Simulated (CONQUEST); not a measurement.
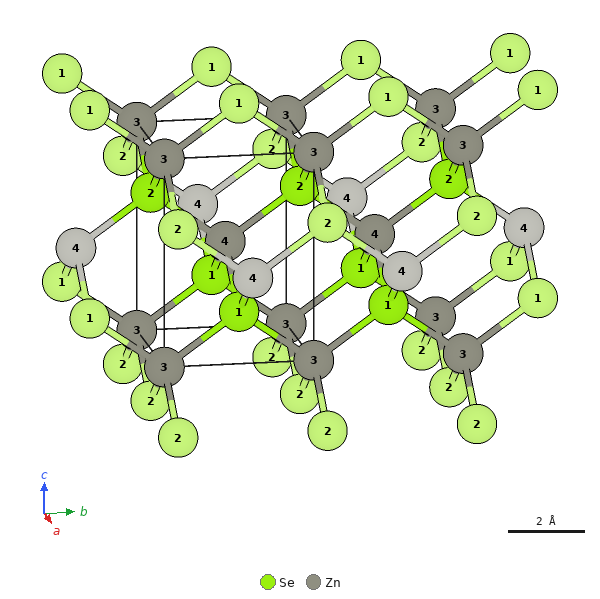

Figure 1. The structure as given in the input (ball-and-stick view of the cell of the calculation, repeated 1 × 2 × 1, seen slightly off an axis; neighbours outside the cell are drawn fainter; atoms are numbered from 1 in the order of the input).

## ZnSe: single-point calculation at one volume of an equation of state

The run: single-point calculation at one volume of an equation of state of ZnSe (4 atoms in the cell). Method and program: Kohn-Sham DFT of a periodic cell, PBEsol, PseudoDojo NC PBEsol, no spin polarisation (CONQUEST 1.3).

The structure derives from an entry of the Crystallography Open Database. It belongs to a series of runs on one base structure; here: volume scaled by 1.0.

**Output**
```
Simulation cell dimensions:     7.5733 a0 x     7.5733 a0 x    10.7102 a0

      Atomic coordinates (a0)
         Atom         X         Y         Z  Species
            1    0.0000    3.7866    2.6776        1
            2    3.7866    0.0000    8.0327        1
            3    0.0000    0.0000    0.0000        2
            4    3.7866    3.7866    5.3551        2

         Monkhorst-Pack mesh:   7 x   7 x   5 gamma-centred
        This calculation includes non-local pseudopotentials,
         with a maximum core radius of      6.36632333

    Job title: ZnSe
    Job to be run: static calculation

    Ground state search:
      Support functions represented with PAO basis
      1:1 PAO to SF mapping
      Non-spin-polarised electrons
      Solving for the K matrix using diagonalisation
      Using Fermi-Dirac smearing

    Integration grid size:     40 x   40 x   60

    Integration grid spacing:  0.189 a0 x 0.189 a0 x 0.179 a0

    Number of species:  2
    --------------------------------------------------------
    |   #  mass (au)  Charge (e)  SF Rad (a0)  NSF  Label  |
    --------------------------------------------------------
    |   1     78.960      16.000        6.627   18  Se     |
    |   2     65.390      20.000        6.627   19  Zn     |
    --------------------------------------------------------
          SCF tolerance:                 0.00000100
          SCF iterations:               100

    LibXC version:  6. 2. 2
    Using the GGA functional Perdew, Burke & Ernzerhof SOL
    Using the GGA functional Perdew, Burke & Ernzerhof SOL

           radial cut-off to be used is taken to be max PAO cut-off radius for this species:    6.366323

           greatest ang. mom. for making density from PAOs:  2

           radial cut-off to be used is taken to be max PAO cut-off radius for this species:    6.252882

           greatest ang. mom. for making density from PAOs:  2
    Minimum blocs/proc is     1500. Maximum blocs/proc is     1500
    set_atom_dens: In set_atomic_density, electrons :      72.000000000000
 matrix_size & matrix_size_padH =           74          74

    Screened ion int: energy:    -545.070398023622 Ha

    new_SC_potl: Starting.  Tolerance:  0.10000E-05

    PulayMixSC: Starting Pulay mixing, A_up =  0.500 A_dn =  0.500
    PulayMixSC: Spin non-polarised calculation.
          Harris-Foulkes Energy            :      -660.120211465104830 Ha
          (TS=0 as O(N) or entropic contribution is negligible)
          DFT Total Energy                 :      -660.059808365659933 Ha
          Total number of electrons        :        71.999999999998508
    PulayMixSC: Pulay iteration     1 residual:              0.13928E-02
          Harris-Foulkes Energy            :      -660.093432998349840 Ha
          (TS=0 as O(N) or entropic contribution is negligible)
          DFT Total Energy                 :      -660.091720870830386 Ha
          Total number of electrons        :        72.000023286740557
    PulayMixSC: Pulay iteration     2 residual:              0.53934E-03
          Harris-Foulkes Energy            :      -660.092546238010641 Ha
          (TS=0 as O(N) or entropic contribution is negligible)
          DFT Total Energy                 :      -660.092404327027452 Ha
          Total number of electrons        :        72.000034320624778
    PulayMixSC: Pulay iteration     3 residual:              0.25757E-03
          Harris-Foulkes Energy            :      -660.092422282834377 Ha
          (TS=0 as O(N) or entropic contribution is negligible)
          DFT Total Energy                 :      -660.092420739449608 Ha
          Total number of electrons        :        72.000047171041473
    PulayMixSC: Pulay iteration     4 residual:              0.15024E-04
          Harris-Foulkes Energy            :      -660.092421236284054 Ha
          (TS=0 as O(N) or entropic contribution is negligible)
          DFT Total Energy                 :      -660.092421104434379 Ha
          Total number of electrons        :        72.000047394477605
    PulayMixSC: Pulay iteration     5 residual:              0.58401E-05
          Harris-Foulkes Energy            :      -660.092421124191674 Ha
          (TS=0 as O(N) or entropic contribution is negligible)
          DFT Total Energy                 :      -660.092421120602239 Ha
          Total number of electrons        :        72.000047574695074
    PulayMixSC: Pulay iteration     6 residual:              0.43983E-06
    PulayMixSC: Reached SCF tolerance of  0.43983E-06 after      6 iterations
      | Number of electrons      =        72.000048
      |* band energy as 2Tr[K.H] =      -109.281992828598376 Ha
      |  screened ion-ion energy =      -545.070398023621578 Ha
      |  Ha correction           =         2.503088443702969 Ha
      |  XC correction           =        -8.243128603678171 Ha
      |* Harris-Foulkes energy   =      -660.092421124191674 Ha
      |* DFT total energy        =      -660.092421120602239 Ha
      |  estimated accuracy      =        -0.000000003589435 Ha

    force: Forces on atoms (Ha/a0)
    force:  Atom   X              Y              Z
    force:     1   0.0000000000  -0.0000000000  -0.0000000000
    force:     2  -0.0000000000   0.0000000000  -0.0000000000
    force:     3   0.0000000000  -0.0000000000  -0.0000000000
    force:     4  -0.0000000000  -0.0000000000   0.0000000000

    force: Maximum force :        0.00000000(Ha/a0) on atom         1 in z direction
    force: Force Residual:        0.00000000 Ha/a0
    force: Total stress:         -0.96090184     0.00000000     0.00000000 GPa
                            -0.00000000    -0.96090184     0.00000000
                             0.00000000     0.00000000    -0.99303293
    force: Average pressure:      0.97161220 GPa

    force: Finished force
    get_E_and_F: Change in energy during last step of electronic optimisation:  0.11209E-06

    BIBLIOGRAPHY: Please consider citing the following references in the conquest.bib file

    CONQUEST:         Bowler2002pt, Miyazaki2004, Nakata2020
    Basis:            Bowler2019
    DM:               Bowler:2006xr
    Pseudopotentials: Hamann2013, Bowler2019
    XC references from LibXC:
```

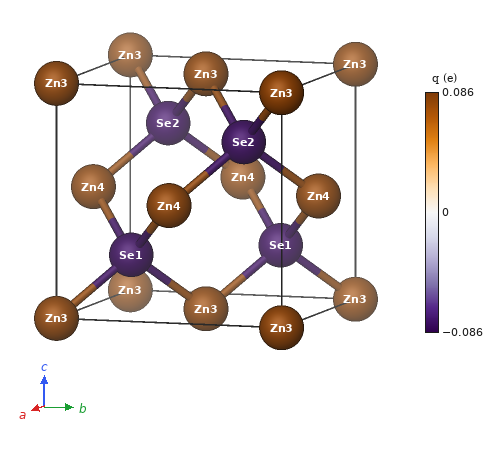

Figure 2. Mulliken charges, as the colour of each atom (ball-and-stick view of the cell 2 times as large as that of the calculation, set on its symmetry axes, seen slightly off an axis; atoms are numbered from 1 in the order of the input). By element: Se −0.08 and Zn +0.08 e.

This output came from the following input.

**Input file**
```
IO.Title ZnSe
IO.Coordinates coords.dat
IO.FractionalAtomicCoords T
IO.Iprint 2
IO.Iprint_init 1
General.NumberOfSpecies 2
General.PseudopotentialType hamann
AtomMove.TypeOfRun static
AtomMove.FullStress T
Grid.PointsAlongX 40
Grid.PointsAlongY 40
Grid.PointsAlongZ 60
DM.SolutionMethod diagon
Diag.MPMesh T
Diag.GammaCentred T
Diag.MPMeshX 7
Diag.MPMeshY 7
Diag.MPMeshZ 5
Diag.kT 0.00183747
minE.SCTolerance 1e-6
SC.MaxIters 100
IO.AtomChargeOutput T
%block ChemicalSpeciesLabel
1 78.960 Se
2 65.390 Zn
%endblock
```

Launch command:
```bash
Conquest
```

**Summary**

```csv
quantity,value
outcome,converged
space group (tolerance 0.01 Å),F-43m (216)
electrons treated,72
free energy,−17962.0298 eV
Fermi energy,−4.177 eV
gap on the k-point mesh,1.39 eV
pressure,0.97 GPa
largest force (length of the vector),under 0.001 eV/Å
hardware,"1 thread of Intel Xeon (Granite Rapids), 192 GiB of memory available, shared host"
wall time,33 s
peak memory,0.59 GiB
```
